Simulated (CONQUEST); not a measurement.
# Geometry relaxation, with input and output: WO3 (part 1 of 3)

WO3 (4 atoms in the cell), computed with Kohn-Sham DFT of a periodic cell, LDA-GTH, PseudoDojo NC LDA, no spin polarisation (CONQUEST 1.3).

The structure derives from a Materials Project entry. It belongs to a series of runs on one base structure; here: atoms moved at random by about 0.05 A.

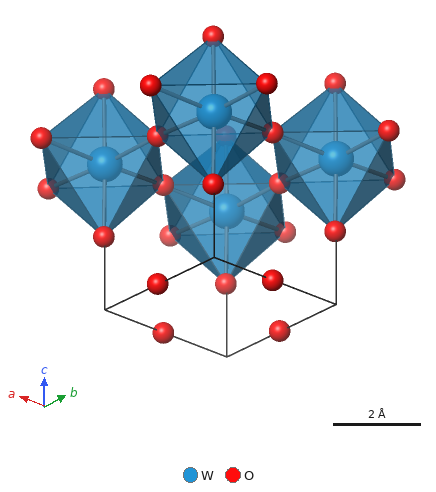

**Figure 1.** The input geometry (polyhedral view of the cell of the calculation, seen at an oblique angle; polyhedra are completed across the faces of the cell).

## The input
```
IO.Title WO3
IO.Coordinates coords.dat
IO.FractionalAtomicCoords F
IO.Iprint 2
IO.Iprint_init 1
General.NumberOfSpecies 2
General.PseudopotentialType hamann
General.FunctionalType 2
General.DifferentFunctional T
AtomMove.TypeOfRun cg
Grid.GridCutoff 120
DM.SolutionMethod diagon
Diag.MPMesh T
Diag.GammaCentred T
Diag.MPMeshX 4
Diag.MPMeshY 4
Diag.MPMeshZ 4
Diag.kT 0.00099223
minE.SCTolerance 1e-7
SC.MaxIters 100
IO.AtomChargeOutput T
AtomMove.NumSteps 25
AtomMove.WriteExtXYZ T
AtomMove.OutputFreq 1
AtomMove.WriteXSF F
IO.Iprint_SC 1
IO.Iprint_DM 1
AtomMove.MaxForceTol 5e-4
AtomMove.OptCell T
AtomMove.OptCellMethod 3
AtomMove.StressTolerance 0.2
AtomMove.CGLineMin safe
AtomMove.TargetPressure 1
%block ChemicalSpeciesLabel
1 183.850 W
2 16.000 O
%endblock
```

Command:
```bash
OMP_NUM_THREADS=1 Conquest
```

## Log
```
Simulation cell dimensions:     7.1927 a0 x     7.1927 a0 x     7.1927 a0

      Atomic coordinates (a0)
         Atom         X         Y         Z  Species
            1    7.1539    7.1466    7.1167        1
            2    0.0019    7.1274    3.5802        2
            3    0.0518    3.5277    7.1866        2
            4    3.6860    7.1248    0.0230        2

         Monkhorst-Pack mesh:   4 x   4 x   4 gamma-centred
        This calculation includes non-local pseudopotentials,
         with a maximum core radius of      7.87260436

    Job title: WO3
    Job to be run: Combined CG atomic and cell relaxation

    Ground state search:
      Support functions represented with PAO basis
      1:1 PAO to SF mapping
      Non-spin-polarised electrons
      Solving for the K matrix using diagonalisation
      Using Fermi-Dirac smearing

    Integration grid size:     36 x   36 x   36

    Integration grid spacing:  0.200 a0 x 0.200 a0 x 0.200 a0

    Number of species:  2
    --------------------------------------------------------
    |   #  mass (au)  Charge (e)  SF Rad (a0)  NSF  Label  |
    --------------------------------------------------------
    |   1    183.850      14.000        8.192   19  W      |
    |   2     16.000       6.000        5.195   13  O      |
    --------------------------------------------------------
          SCF tolerance:                 0.00000010
          SCF iterations:               100

    The functional used will be LDA GTH96

    Minimum blocs/proc is      729. Maximum blocs/proc is      729
    set_atom_dens: In set_atomic_density, electrons :      32.000000000000

    Screened ion int: energy:     -92.563226843185 Ha

    full_cg_run: starting relaxation with safemin line minimisation
    full_cg_run: tolerance:   0.0005Ha/a0 maximum steps:   25
          Harris-Foulkes Energy            :      -125.652170193057557 Ha
          Harris-Foulkes Energy            :      -125.615509205416302 Ha
          Free Energy (E-TS)               :      -125.615509529372048 Ha
          Harris-Foulkes Energy            :      -125.449075592445837 Ha
          Harris-Foulkes Energy            :      -125.442545227373046 Ha
          Free Energy (E-TS)               :      -125.442549113361466 Ha
          Harris-Foulkes Energy            :      -125.442388834312567 Ha
          Free Energy (E-TS)               :      -125.442395426272284 Ha
          Harris-Foulkes Energy            :      -125.442315296451596 Ha
          Free Energy (E-TS)               :      -125.442319765766655 Ha
          Harris-Foulkes Energy            :      -125.442287270068690 Ha
          Free Energy (E-TS)               :      -125.442289058593147 Ha
          Harris-Foulkes Energy            :      -125.442283605212836 Ha
          Free Energy (E-TS)               :      -125.442285913391004 Ha
          Harris-Foulkes Energy            :      -125.442284238604827 Ha
          Free Energy (E-TS)               :      -125.442286499584284 Ha
          Harris-Foulkes Energy            :      -125.442284161478540 Ha
          Free Energy (E-TS)               :      -125.442286419854184 Ha
          Harris-Foulkes Energy            :      -125.442284212064564 Ha
          Free Energy (E-TS)               :      -125.442286472054846 Ha
          Harris-Foulkes Energy            :      -125.442284122024148 Ha
          Free Energy (E-TS)               :      -125.442286380960397 Ha
          Harris-Foulkes Energy            :      -125.442284125353211 Ha
          Free Energy (E-TS)               :      -125.442286383736388 Ha
      PulayMixSC: Reached SCF tolerance of  0.34923E-07 after     13 iterations
      | Number of electrons      =        32.000026
      | GS Energy as E-(1/2)TS   =      -125.442285254544799 Ha
      | Free Energy as E-TS      =      -125.442286383736388 Ha
      |* Harris-Foulkes energy   =      -125.442284125353211 Ha
      |* DFT total energy        =      -125.442284125351080 Ha

      force: Forces on atoms (Ha/a0)
      force:  Atom   X              Y              Z
      force:     1  -0.0120190326   0.0040223450  -0.0143406992
      force:     2   0.0091729511  -0.0013569987   0.0084483204
      force:     3   0.0088822394  -0.0022308489   0.0036027118
      force:     4  -0.0057694568  -0.0013304434   0.0027376895

      force: Maximum force :        0.01434070(Ha/a0) on atom         1 in z direction
      force: Force Residual:        0.01287490 Ha/a0
      force: Total stress:         -3.34889872    -0.24064655    -0.17759560 GPa
      force: Average pressure:      1.25571362 GPa

      get_E_and_F: Change in energy during last step of electronic optimisation: -0.33291E-08

    GeomOpt - Iter:    0 MaxF:   0.01434070 Ha/a0 H:    -125.42963631 Ha MaxS:   2.34889872 GPa

      safemin_full: seeking bracketing triplet of points

          Harris-Foulkes Energy            :      -125.445795210163681 Ha
          Harris-Foulkes Energy            :      -125.444880010470456 Ha
          Harris-Foulkes Energy            :      -125.444280589872022 Ha
          Harris-Foulkes Energy            :      -125.444208653029506 Ha
          Harris-Foulkes Energy            :      -125.444207885890847 Ha
          Harris-Foulkes Energy            :      -125.444203656729826 Ha
          Harris-Foulkes Energy            :      -125.444203640279000 Ha
          Harris-Foulkes Energy            :      -125.444203641091008 Ha
          Harris-Foulkes Energy            :      -125.444203637668039 Ha
          Harris-Foulkes Energy            :      -125.444203637627837 Ha
      PulayMixSC: Reached SCF tolerance of  0.71820E-07 after     10 iterations
      | Number of electrons      =        32.000026
      |* Harris-Foulkes energy   =      -125.444203637627837 Ha
      |* DFT total energy        =      -125.444203637613654 Ha
      get_E_and_F: Change in energy during last step of electronic optimisation:  0.40203E-10
          Harris-Foulkes Energy            :      -125.425987793164637 Ha
          Harris-Foulkes Energy            :      -125.425084478151234 Ha
          Harris-Foulkes Energy            :      -125.424238558812235 Ha
          Harris-Foulkes Energy            :      -125.424183403372581 Ha
          Harris-Foulkes Energy            :      -125.424178756965262 Ha
          Harris-Foulkes Energy            :      -125.424175799770566 Ha
          Harris-Foulkes Energy            :      -125.424175808200687 Ha
          Harris-Foulkes Energy            :      -125.424175750710020 Ha
          Harris-Foulkes Energy            :      -125.424175749496357 Ha
          Harris-Foulkes Energy            :      -125.424175749390017 Ha
          Harris-Foulkes Energy            :      -125.424175749338076 Ha
      PulayMixSC: Reached SCF tolerance of  0.83589E-07 after     11 iterations
      | Number of electrons      =        32.000006
      |* Harris-Foulkes energy   =      -125.424175749338076 Ha
      |* DFT total energy        =      -125.424175749309029 Ha
      get_E_and_F: Change in energy during last step of electronic optimisation:  0.51941E-10

      safemin_full: Interpolating minimum

          Harris-Foulkes Energy            :      -125.450367841786232 Ha
          Harris-Foulkes Energy            :      -125.448761089269340 Ha
          Free Energy (E-TS)               :      -125.448761126777285 Ha
          Harris-Foulkes Energy            :      -125.445285271917982 Ha
          Harris-Foulkes Energy            :      -125.445158302800195 Ha
          Harris-Foulkes Energy            :      -125.445135202706723 Ha
          Harris-Foulkes Energy            :      -125.445129397171854 Ha
          Harris-Foulkes Energy            :      -125.445129366276390 Ha
          Harris-Foulkes Energy            :      -125.445129354531502 Ha
          Harris-Foulkes Energy            :      -125.445129334900315 Ha
          Harris-Foulkes Energy            :      -125.445129334035073 Ha
          Harris-Foulkes Energy            :      -125.445129333596014 Ha
          Harris-Foulkes Energy            :      -125.445129333529565 Ha
          Harris-Foulkes Energy            :      -125.445129333516917 Ha
      PulayMixSC: Reached SCF tolerance of  0.44232E-07 after     13 iterations
      | Number of electrons      =        32.000016
      |* Harris-Foulkes energy   =      -125.445129333516917 Ha
      |* DFT total energy        =      -125.445129333511957 Ha

      force: Forces on atoms (Ha/a0)
      force:  Atom   X              Y              Z
      force:     1  -0.0087911154   0.0041163616  -0.0005611738
      force:     2   0.0041674053  -0.0026961192  -0.0106155505
      force:     3   0.0029500360   0.0003635151   0.0066737764
      force:     4   0.0026350602  -0.0023183749   0.0047157557

      force: Maximum force :        0.01061555(Ha/a0) on atom         2 in z direction
      force: Force Residual:        0.00894148 Ha/a0
      force: Total stress:         -1.27910446     0.63128994    -6.38172490 GPa
      force: Average pressure:      2.34317981 GPa

      get_E_and_F: Change in energy during last step of electronic optimisation:  0.12648E-10

      safemin_full: exit after    3 iterations with enthalpy     -125.4324672168 Ha

      Simulation cell dimensions:     7.2177 a0 x     7.1846 a0 x     7.1839 a0

      Atomic coordinates (a0)
         Atom         X         Y         Z  Species
            1    7.1056    7.1629    7.0211        1
            2    0.0578    7.1112    3.6270        2
            3    0.1060    3.5102    0.0158        2
            4    3.6638    7.1087    0.0396        2

    GeomOpt - Iter:    1 MaxF:   0.01061555 Ha/a0 H:    -125.43246722 Ha MaxS:   5.38172490 GPa/
    Force Residual:              0.00894148 Ha/a0
    Maximum force:               0.01061555 Ha/a0
    Force tolerance:             0.00050000 Ha/a0
    Maximum stress:              5.38172490 GPa
    Stress tolerance:            0.20000000 GPa
    Change in stress:           -1.83641511 GPa
    Enthalpy change:            -0.00283090 Ha
    Enthalpy tolerance:          0.00001000 Ha

      safemin_full: seeking bracketing triplet of points

          Harris-Foulkes Energy            :      -125.446868174259947 Ha
          Harris-Foulkes Energy            :      -125.446671521345152 Ha
          Harris-Foulkes Energy            :      -125.446543387548346 Ha
          Harris-Foulkes Energy            :      -125.446527894384644 Ha
          Harris-Foulkes Energy            :      -125.446527563522920 Ha
          Harris-Foulkes Energy            :      -125.446526622618805 Ha
          Harris-Foulkes Energy            :      -125.446526620692609 Ha
          Harris-Foulkes Energy            :      -125.446526619903068 Ha
          Harris-Foulkes Energy            :      -125.446526619242889 Ha
      PulayMixSC: Reached SCF tolerance of  0.90796E-07 after      9 iterations
      | Number of electrons      =        32.000018
      |* Harris-Foulkes energy   =      -125.446526619242889 Ha
      |* DFT total energy        =      -125.446526619221203 Ha
      get_E_and_F: Change in energy during last step of electronic optimisation:  0.66018E-09
          Harris-Foulkes Energy            :      -125.445755931180372 Ha
          Harris-Foulkes Energy            :      -125.445595664889254 Ha
          Harris-Foulkes Energy            :      -125.445424504843430 Ha
          Harris-Foulkes Energy            :      -125.445411767773280 Ha
          Harris-Foulkes Energy            :      -125.445411068669898 Ha
          Harris-Foulkes Energy            :      -125.445410263886714 Ha
          Harris-Foulkes Energy            :      -125.445410263564568 Ha
          Harris-Foulkes Energy            :      -125.445410260458331 Ha
          Harris-Foulkes Energy            :      -125.445410260066950 Ha
          Harris-Foulkes Energy            :      -125.445410260052000 Ha
          Harris-Foulkes Energy            :      -125.445410260031352 Ha
      PulayMixSC: Reached SCF tolerance of  0.45970E-07 after     11 iterations
      | Number of electrons      =        32.000004
      |* Harris-Foulkes energy   =      -125.445410260031352 Ha
      |* DFT total energy        =      -125.445410260021617 Ha
      get_E_and_F: Change in energy during last step of electronic optimisation:  0.20648E-10

      safemin_full: Interpolating minimum

          Harris-Foulkes Energy            :      -125.446843692793237 Ha
          Harris-Foulkes Energy            :      -125.446693999200107 Ha
          Harris-Foulkes Energy            :      -125.446548579716264 Ha
          Harris-Foulkes Energy            :      -125.446536140906403 Ha
          Harris-Foulkes Energy            :      -125.446535195561523 Ha
          Harris-Foulkes Energy            :      -125.446534515860762 Ha
          Harris-Foulkes Energy            :      -125.446534514644142 Ha
          Harris-Foulkes Energy            :      -125.446534513556998 Ha
          Harris-Foulkes Energy            :      -125.446534513028183 Ha
      PulayMixSC: Reached SCF tolerance of  0.83224E-07 after      9 iterations
      | Number of electrons      =        32.000018
      |* Harris-Foulkes energy   =      -125.446534513028183 Ha
      |* DFT total energy        =      -125.446534513006242 Ha

      force: Forces on atoms (Ha/a0)
      force:  Atom   X              Y              Z
      force:     1   0.0040549289   0.0022923405   0.0007008485
      force:     2   0.0003997610  -0.0020413970  -0.0026813250
      force:     3  -0.0009620653   0.0013283956   0.0016888189
      force:     4  -0.0026720974  -0.0018343666   0.0004912037

      force: Maximum force :        0.00405493(Ha/a0) on atom         1 in x direction
      force: Force Residual:        0.00353531 Ha/a0
      force: Total stress:         -3.66142706     1.10163016    -2.38971696 GPa
      force: Average pressure:      1.64983795 GPa

      get_E_and_F: Change in energy during last step of electronic optimisation:  0.52881E-09

      safemin_full: exit after    3 iterations with enthalpy     -125.4338070853 Ha

      Simulation cell dimensions:     7.2319 a0 x     7.1673 a0 x     7.2242 a0

      Atomic coordinates (a0)
         Atom         X         Y         Z  Species
            1    7.0433    0.0091    7.0166        1
            2    0.1041    7.0776    3.6218        2
            3    0.1458    3.4971    0.0576        2
            4    3.6668    7.0769    0.0699        2

    GeomOpt - Iter:    2 MaxF:   0.00405493 Ha/a0 H:    -125.43380709 Ha MaxS:   2.66142706 GPa/
    Force Residual:              0.00353531 Ha/a0
    Maximum force:               0.00405493 Ha/a0
    Force tolerance:             0.00050000 Ha/a0
    Maximum stress:              2.66142706 GPa
    Stress tolerance:            0.20000000 GPa
    Change in stress:            1.15280366 GPa
    Enthalpy change:            -0.00133987 Ha
    Enthalpy tolerance:          0.00001000 Ha

      safemin_full: seeking bracketing triplet of points

          Harris-Foulkes Energy            :      -125.446722548350863 Ha
          Harris-Foulkes Energy            :      -125.446698489761189 Ha
          Harris-Foulkes Energy            :      -125.446695333310458 Ha
          Harris-Foulkes Energy            :      -125.446693194815325 Ha
          Harris-Foulkes Energy            :      -125.446693145094287 Ha
          Harris-Foulkes Energy            :      -125.446693091882281 Ha
          Harris-Foulkes Energy            :      -125.446693091751996 Ha
          Harris-Foulkes Energy            :      -125.446693091784510 Ha
          Harris-Foulkes Energy            :      -125.446693091673637 Ha
      PulayMixSC: Reached SCF tolerance of  0.22519E-07 after      9 iterations
      | Number of electrons      =        32.000010
      |* Harris-Foulkes energy   =      -125.446693091673637 Ha
      |* DFT total energy        =      -125.446693091672003 Ha
      get_E_and_F: Change in energy during last step of electronic optimisation:  0.11087E-09
          Harris-Foulkes Energy            :      -125.446463850848787 Ha
          Harris-Foulkes Energy            :      -125.446439852679163 Ha
          Harris-Foulkes Energy            :      -125.446436196738347 Ha
          Harris-Foulkes Energy            :      -125.446434118811013 Ha
          Harris-Foulkes Energy            :      -125.446434075198567 Ha
          Harris-Foulkes Energy            :      -125.446434010911290 Ha
          Harris-Foulkes Energy            :      -125.446434010798527 Ha
          Harris-Foulkes Energy            :      -125.446434010800544 Ha
          Harris-Foulkes Energy            :      -125.446434010681941 Ha
      PulayMixSC: Reached SCF tolerance of  0.23271E-07 after      9 iterations
      | Number of electrons      =        32.000007
      |* Harris-Foulkes energy   =      -125.446434010681941 Ha
      |* DFT total energy        =      -125.446434010679965 Ha
      get_E_and_F: Change in energy during last step of electronic optimisation:  0.11860E-09

      safemin_full: Interpolating minimum
```
